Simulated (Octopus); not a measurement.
# Ta (Fm-3m) in Octopus: reference runs

Aim: a first look at Ta with PBE, on the cell as given and on a disturbed one.

Everything below comes from runs of Octopus 16.4. Logs are shortened: lines on timing, memory, paths and dates and some standing lists are left out, and cuts for length are marked.

## 1. The structure

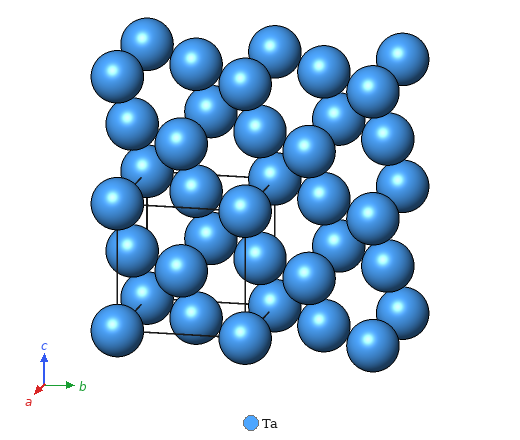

The structure, seen slightly off an axis (tantalum blue).

This isn't the form of Ta at room conditions, which is bcc.

## 2. Single point, PBE

inp

```
CalculationMode = gs
UnitsOutput = eV_Angstrom
PeriodicDimensions = 3
ExperimentalFeatures = yes
PseudopotentialSet = pseudodojo_pbe
%LatticeParameters
 1*angstrom | 1*angstrom | 1*angstrom
%
%LatticeVectors
 0 | 2.11 | 2.11
 2.11 | 0 | 2.11
 2.11 | 2.11 | 0
%
%ReducedCoordinates
 "Ta" | 0 | 0 | 0
%
%Spacing
 0.15705214*angstrom | 0.15705214*angstrom | 0.15705214*angstrom
%
DerivativesOrder = 8
%KPointsGrid
 11 | 11 | 11
%
KPointsUseSymmetries = yes
XCFunctional = gga_x_pbe + gga_c_pbe
SmearingFunction = fermi_dirac
Smearing = 0.05*eV
ExtraStates = 7
Eigensolver = chebyshev_filter
ConvRelDens = 3e-7
MaximumIter = 120
```

Potentials or basis: pseudodojo_pbe (PseudoDojo 0.5, PBE).

Run with:

```sh
OMP_NUM_THREADS=1 octopus > out.log
```

out.log:

```text
Running octopus

[... 17 lines left out ...]

****************************** Species *******************************
  Species 'Ta'
    type             : pseudopotential
    file             : 'Ta.upf'
    file format      : UPF2
    valence charge   : 13.0
    atomic number    :  73
    form on file     : kleinman-bylander
    lmax             : 3
    llocal           : -1
    projectors per l : 2
    total projectors : 8
    application form : kleinman-bylander
    orbitals         : 10
    bound orbitals   : 10

**********************************************************************

***************************** Symmetries *****************************
Space group No.  225
International: Fm-3m
Schoenflies: Oh^5
Info: The system has    48 symmorphic symmetries that can be used.
  Index                Rotation matrix                      Fractional translations
    1 :     1   0   0     0   1   0     0   0   1      0.000000    0.000000    0.000000
    2 :    -1   0   0     0  -1   0     0   0  -1      0.000000    0.000000    0.000000
    3 :     1   0  -1     1   0   0     1  -1   0      0.000000    0.000000    0.000000
    4 :    -1   0   1    -1   0   0    -1   1   0      0.000000    0.000000    0.000000
    5 :     0   1  -1     1   0  -1     0   0  -1      0.000000    0.000000    0.000000
    6 :     0  -1   1    -1   0   1     0   0   1      0.000000    0.000000    0.000000
[... 40 lines left out ...]
   47 :     0   1  -1    -1   1   0     0   1   0      0.000000    0.000000    0.000000
   48 :     0  -1   1     1  -1   0     0  -1   0      0.000000    0.000000    0.000000
Info: The system also has     0 nonsymmorphic symmetries (not used for electrons).
**********************************************************************

Input: [CurvMethod = curv_affine]
Input: [DerivativesStencil = stencil_stargeneral]

****************************** Lattice *******************************
  Lattice Vectors [A]
    0.000000    2.110000    2.110000
    2.110000    0.000000    2.110000
    2.110000    2.110000    0.000000
  Cell volume =            18.7879 [A^3]
[... 227 lines left out ...]
      1       7      -55.338307    2.000000   ( 1.5E-06)
[... 23 lines left out ...]
     13      12       32.839823    0.000000   ( 6.8E-02)
     14      53       32.926475    0.000000   ( 9.7E-02)
     14      51       33.066496    0.000000   ( 4.4E-02)
     14       7       33.174163    0.000000   ( 1.1E-01)
     14      12       33.440901    0.000000   ( 8.9E-02)
     14      52       33.651769    0.000000   ( 9.9E-02)
     14      15       34.269823    0.000000   ( 1.3E-01)
     14      10       34.973789    0.000000   ( 1.5E-01)

Density of states:

--------------------------%-------------------------------------------
--------------------------%-------------------------------------------
--------------------------%-------------------------------------------
-------------------------%%-------------------------------------------
%------------------------%%-------------------------------------------
%------------------------%%-------------------------------------------
%------------------------%%-----------------------%%%%-%--------------
%------------------------%%---------------------%%%%%%-%%-----%%--%---
%------------------------%%---------------------%%%%%%%%%%-%%%%%%%%%--
%------------------------%%--------------------%%%%%%%%%%%%%%%%%%%%%--
                                                   ^

Fermi energy =    11.403203 eV

**********************************************************************

** Warning:
**   Symmetrization discrepancy ratio (scalar) =  7.00694E-02

*********************** SCF CYCLE ITER #    2 ************************
 etot  = -1.76366514E+03 abs_ev   =  4.48E+00 rel_ev   =  2.22E-02
 ediff =        2.69E-01 abs_dens =  8.40E-02 rel_dens =  6.46E-03
Matrix vector products: 1400
Converged eigenvectors: 0
[... 115 lines left out ...]
*********************** SCF CYCLE ITER #   12 ************************
 etot  = -1.77131794E+03 abs_ev   =  6.66E-05 rel_ev   =  3.22E-07
 ediff =        3.74E-06 abs_dens =  1.09E-06 rel_dens =  8.39E-08
Matrix vector products: 1400
Converged eigenvectors: 4

#  State  KPoint  Eigenvalue [eV]  Occupation    Error
      1       1      -56.544198    2.000000   ( 1.0E-07)
      1       2      -56.537287    2.000000   ( 1.0E-07)
      1       3      -56.534985    2.000000   ( 1.0E-07)
      1       4      -56.526486    2.000000   ( 1.0E-07)
      1       5      -56.520300    2.000000   ( 1.1E-07)
      1       6      -56.518704    2.000000   ( 1.1E-07)
      1      10      -56.510244    2.000000   ( 1.0E-07)
      1       7      -56.505956    2.000000   ( 7.4E-08)
[... 23 lines left out ...]
     14      36       31.499281    0.000000   ( 1.9E-02)
     14      54       31.557170    0.000000   ( 3.4E-02)
     14       7       32.076187    0.000000   ( 1.9E-02)
     13      12       32.083347    0.000000   ( 9.4E-03)
     14      53       32.297907    0.000000   ( 3.4E-02)
     14      12       32.640321    0.000000   ( 6.7E-03)
     14      51       32.781937    0.000000   ( 6.9E-03)
     14      52       32.984312    0.000000   ( 2.5E-02)

Density of states:

--------------------------%-------------------------------------------
--------------------------%-------------------------------------------
--------------------------%-------------------------------------------
--------------------------%-------------------------------------------
--------------------------%-------------------------------------------
--------------------------%-------------------------------------------
--------------------------%-------------------------------------------
%-------------------------%------------------------%%-----------%-----
%-------------------------%----------------------%%%%%%%%%------%--%--
%-------------------------%----------------------%%%%%%%%%%%%%%%%%%%%-
                                                    ^

Fermi energy =    11.127989 eV

**********************************************************************

Info: SCF converged in   12 iterations

** Warning:
**   Some of the states are not fully converged!

Info: Number of matrix-vector products:      16800
Info: Finished writing information to 'restart/gs'.

Octopus emitted 15 warnings.
```

Wall time 2.5 min (1 thread of Arm Neoverse V1, shared host); peak memory 0.49 GiB.

What came out:

```yaml
Free_energy: -1771.3296 eV
Band_gap_on_the_k_mesh: none (metal or under the smearing width)
```

Levels at points of the mesh, in eV from the Fermi level:
```csv
k point,band 4,band 5,band 6,band 7,band 8,band 9
"(0.00, 0.00, 0.00)",-33.64,-8.15,0.42,0.42,0.42,3.42
```

The run has no spin-orbit coupling, so splittings on Ta are missing.

## 3. Single point, PBE (cell strained at random at fixed volume)

inp: that of step 2 with these lines changed.

```diff
@@ -9,11 +9,11 @@
 %LatticeVectors
- 0 | 2.11 | 2.11
- 2.11 | 0 | 2.11
- 2.11 | 2.11 | 0
+ -0.045743 | 2.107348 | 2.099759
+ 2.094766 | -0.0361 | 2.090115
+ 2.08101 | 2.083949 | -0.022344
 %
 %ReducedCoordinates
- "Ta" | 0 | 0 | 0
+ "Ta" | 0.00699 | 0.002435 | -0.006586
 %
 %Spacing
- 0.15705214*angstrom | 0.15705214*angstrom | 0.15705214*angstrom
+ 0.15659107*angstrom | 0.15575683*angstrom | 0.15500822*angstrom
 %
@@ -31 +31,6 @@
 MaximumIter = 120
+%Output
+ density | cube
+ elf | cube
+ potential | cube
+%
```

Potentials or basis: pseudodojo_pbe (PseudoDojo 0.5, PBE).

Run with:

```sh
OMP_NUM_THREADS=1 octopus > out.log
```

out.log:

```text
Running octopus

[... 17 lines left out ...]

****************************** Species *******************************
  Species 'Ta'
    type             : pseudopotential
    file             : 'Ta.upf'
    file format      : UPF2
    valence charge   : 13.0
    atomic number    :  73
    form on file     : kleinman-bylander
    lmax             : 3
    llocal           : -1
    projectors per l : 2
    total projectors : 8
    application form : kleinman-bylander
    orbitals         : 10
    bound orbitals   : 10

**********************************************************************

***************************** Symmetries *****************************
Space group No.    2
International: P-1
Schoenflies: Ci^1
Info: The system has     1 symmorphic symmetries that can be used.
  Index                Rotation matrix                      Fractional translations
    1 :     1   0   0     0   1   0     0   0   1      0.000000    0.000000    0.000000
Info: The system also has     1 nonsymmorphic symmetries (not used for electrons).
    1 :    -1   0   0     0  -1   0     0   0  -1      0.013980    0.004870   -0.013172
**********************************************************************

Input: [CurvMethod = curv_affine]
Input: [DerivativesStencil = stencil_stargeneral]

****************************** Lattice *******************************
  Lattice Vectors [A]
   -0.045743    2.107348    2.099759
    2.094766   -0.036100    2.090115
    2.081010    2.083949   -0.022344
  Cell volume =            18.7879 [A^3]
  Reciprocal-Lattice Vectors [A^-1]
   -1.456396    1.470264    1.485031
    1.479134   -1.460981    1.498484
    1.498371    1.502957   -1.475747
  Cell angles [degree]
    alpha =   60.911
    beta  =   60.990
    gamma =   61.385
**********************************************************************

Checking if the generated full k-point grid is symmetric

   666 k-points generated from parameters :
 ---------------------------------------------------
    n =   11   11   11

    s1  =  0.50  0.50  0.50

   index |      weight  |             coordinates              |
       1 |     0.000751 |    0.000000    0.000000    0.000000  |
       2 |     0.001503 |    0.090909    0.000000    0.000000  |
       3 |     0.001503 |    0.000000    0.090909    0.000000  |
       4 |     0.001503 |    0.000000    0.000000    0.090909  |
       5 |     0.001503 |    0.090909    0.090909    0.000000  |
       6 |     0.001503 |   -0.090909    0.090909    0.000000  |
[... 767 lines left out ...]
   1   --   -55.379711       2.000000
   2   --   -21.525564       2.000000
   3   --   -21.512098       2.000000
   4   --   -21.490707       2.000000
   5   --     3.070516       2.000000
   6   --    11.730222       2.000000
   7   --    11.945124       2.000000
   8   --    12.297899       2.000000
   9   --    15.111408       2.000000
  10   --    15.173108       2.000000
#k =       2, k = (  0.090909,  0.000000,  0.000000)
   1   --   -55.357098       2.000000
   2   --   -21.509931       2.000000
   3   --   -21.491120       2.000000
   4   --   -21.477168       2.000000
   5   --     3.387199       2.000000
   6   --    12.156208       2.000000
   7   --    12.309561       2.000000
   8   --    12.601973       2.000000
   9   --    15.491149       2.000000
  10   --    15.561402       2.000000
[... 664 further k-points ...]
Fermi energy =    19.200123 eV
Generating random wavefunctions for states       11 and above
Orthogonalizing wavefunctions.
Info: Ground-state restart information will be written to 'restart/gs'.
Info: SCF using complex wavefunctions.
Info: Starting SCF iteration.

*********************** SCF CYCLE ITER #    1 ************************
 etot  = -1.75645839E+03 abs_ev   =  4.16E+01 rel_ev   =  2.11E-01
 ediff =        6.45E+01 abs_dens =  7.06E-01 rel_dens =  5.43E-02
Matrix vector products: 16650
Converged eigenvectors: 0

#  State  KPoint  Eigenvalue [eV]  Occupation    Error
      1       1      -55.382039    2.000000   ( 2.6E-07)
      1       2      -55.375228    2.000000   ( 6.2E-07)
      1       3      -55.374931    2.000000   ( 2.6E-06)
      1       4      -55.374531    2.000000   ( 1.1E-06)
      1      11      -55.373863    2.000000   ( 5.4E-07)
      1       7      -55.372215    2.000000   ( 4.2E-07)
      1       5      -55.372159    2.000000   ( 8.3E-07)
      1       8      -55.372149    2.000000   ( 3.6E-07)
[... 23 lines left out ...]
     14      47       34.777969    0.000000   ( 1.6E-01)
     14     593       34.784982    0.000000   ( 1.4E-01)
     14     548       34.895732    0.000000   ( 1.1E-01)
     14     515       34.974242    0.000000   ( 7.4E-02)
     14      39       35.058302    0.000000   ( 1.7E-01)
     14     319       35.147849    0.000000   ( 1.4E-01)
     14     574       35.472308    0.000000   ( 7.0E-02)
     14     481       35.584402    0.000000   ( 9.2E-02)

Density of states:

-------------------------%--------------------------------------------
-------------------------%--------------------------------------------
-------------------------%--------------------------------------------
-------------------------%--------------------------------------------
-------------------------%--------------------------------------------
%------------------------%--------------------------------------------
%------------------------%%-----------------------%-------------------
%------------------------%%---------------------%%%%%--%------%%------
%------------------------%%---------------------%%%%%%%%%-%%-%%%%%%---
%------------------------%%--------------------%%%%%%%%%%%%%%%%%%%%%--
                                                   ^

Fermi energy =    11.392575 eV

**********************************************************************

*********************** SCF CYCLE ITER #    2 ************************
 etot  = -1.76372705E+03 abs_ev   =  4.44E+00 rel_ev   =  2.20E-02
 ediff =        2.67E-01 abs_dens =  8.38E-02 rel_dens =  6.44E-03
Matrix vector products: 16650
Converged eigenvectors: 0
[... 127 lines left out ...]
*********************** SCF CYCLE ITER #   13 ************************
 etot  = -1.77131457E+03 abs_ev   =  2.17E-06 rel_ev   =  1.05E-08
 ediff =        6.51E-08 abs_dens =  1.70E-07 rel_dens =  1.31E-08
Matrix vector products: 16650
Converged eigenvectors: 5701

#  State  KPoint  Eigenvalue [eV]  Occupation    Error
      1       1      -56.537019    2.000000   ( 7.4E-09)
      1       2      -56.530619    2.000000   ( 7.3E-09)
      1       3      -56.530341    2.000000   ( 7.3E-09)
      1       4      -56.529964    2.000000   ( 7.3E-09)
      1      11      -56.529337    2.000000   ( 7.4E-09)
      1       7      -56.527789    2.000000   ( 7.4E-09)
      1       5      -56.527735    2.000000   ( 7.4E-09)
      1       8      -56.527727    2.000000   ( 7.4E-09)
[... 23 lines left out ...]
     14     551       32.906723    0.000000   ( 1.3E-02)
     14     562       32.935753    0.000000   ( 1.7E-02)
     14     483       32.968647    0.000000   ( 5.7E-03)
     14     466       32.978053    0.000000   ( 6.8E-03)
     14     480       33.018900    0.000000   ( 8.8E-03)
     14     468       33.082580    0.000000   ( 9.4E-03)
     14     475       33.087346    0.000000   ( 9.8E-03)
     14     472       33.111806    0.000000   ( 1.9E-02)

Density of states:

--------------------------%-------------------------------------------
--------------------------%-------------------------------------------
--------------------------%-------------------------------------------
--------------------------%-------------------------------------------
--------------------------%-------------------------------------------
--------------------------%-------------------------------------------
--------------------------%-------------------------------------------
%-------------------------%------------------------%%-----------------
%-------------------------%----------------------%%%%%%%%%-----%%-%%--
%-------------------------%---------------------%%%%%%%%%%%%%%%%%%%%%-
                                                    ^

Fermi energy =    11.111542 eV

**********************************************************************

Info: SCF converged in   13 iterations

** Warning:
**   Some of the states are not fully converged!

Info: Number of matrix-vector products:     216450
Info: Writing output to static/
Info: Finished writing information to 'restart/gs'.

Octopus emitted 3 warnings.
```

static/info:

```text
**

********************** Brillouin zone sampling ***********************
Dimensions of the k-point grid      = 11 11 11
Total number of k-points            = 1331
Number of symmetry-reduced k-points = 666

List of k-points:
      ik         k_x         k_y         k_z      Weight
---------------------------------------------------------
[... 4801 lines left out ...]
   2   --   -23.133139       2.000000
   3   --   -22.764130       2.000000
   4   --   -22.681915       2.000000
   5   --     6.411702       2.000000
   6   --     9.199414       2.000000
   7   --    11.142896       0.696341
   8   --    13.811223       0.000000
   9   --    13.886978       0.000000
  10   --    16.317030       0.000000
  11   --    25.440644       0.000000
  12   --    27.489202       0.000000
  13   --    28.155559       0.000000
  14   --    29
```

Wall time 29 min (1 thread of Arm Neoverse V1, shared host); peak memory 5.3 GiB.

Results:

* Free energy: -1771.3266 eV
* Band gap on the k mesh: none (metal or under the smearing width)

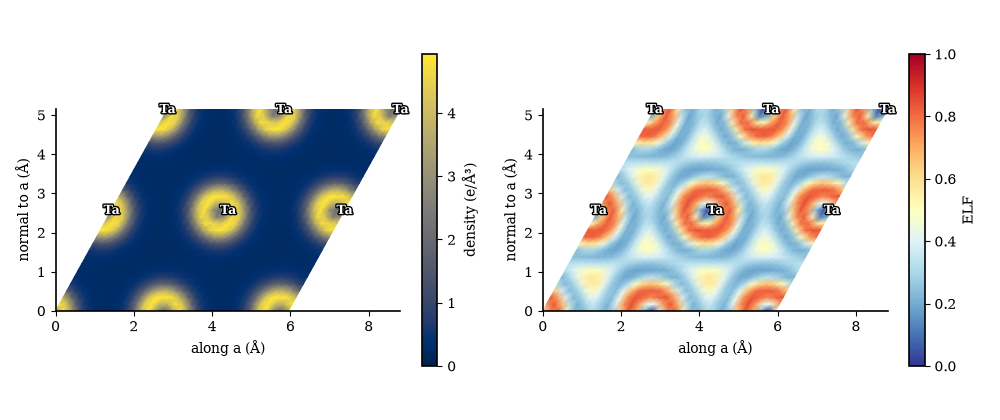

Density (left) and ELF (right) in the ac plane at y = 0.002 (fractional), which holds Ta. Only atoms in the plane are labelled. Both are smooth pseudo-fields of the valence electrons: close to the nuclei they are not physical.

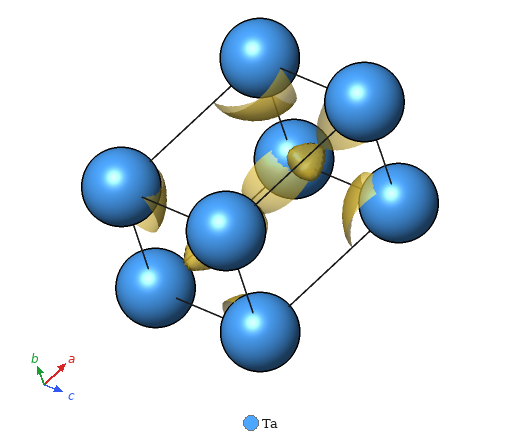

Surface of ELF = 0.63, just under the lower of the main maxima, in one cell; it is cut at the cell's faces.

Maxima of ELF: 0.69 between the atoms, 1.6 Å from Ta.

Spin-orbit coupling is left out, which matters for the levels of Ta.
